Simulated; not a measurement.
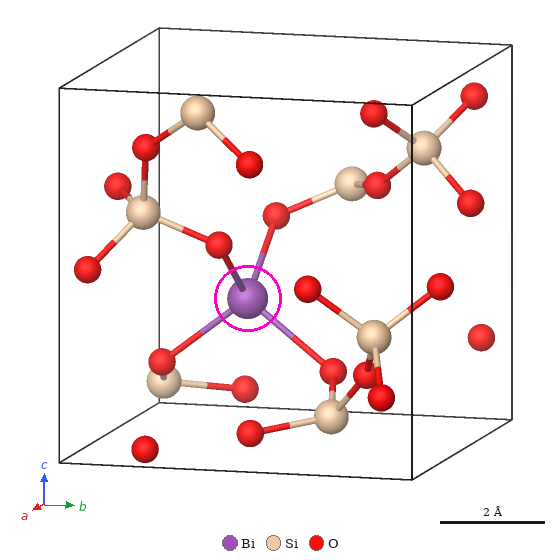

The image is a ball-and-stick drawing of a crystal, viewed slightly off an axis. The outline marks the supercell. The host is SiO₂, in a cell of 24 sites, and the cell carries a charge of -1. A ring marks the defect's site.

**Spot the defect.**

Bismuth on a silicon site (a substitutional impurity). It is bonded to four O in a tetrahedral arrangement at about 2.2 Å.

The atoms were relaxed in the host's cell with DFT PBE, scalar-relativistic, plane waves, PAW.

Time and hardware: the PBE relaxation behind this (24 atoms in its input) took 12 s of wall time on 8 threads of Arm Neoverse V1, with a peak memory of 0.46 GiB. The machine was shared with other jobs. The program was a development build.
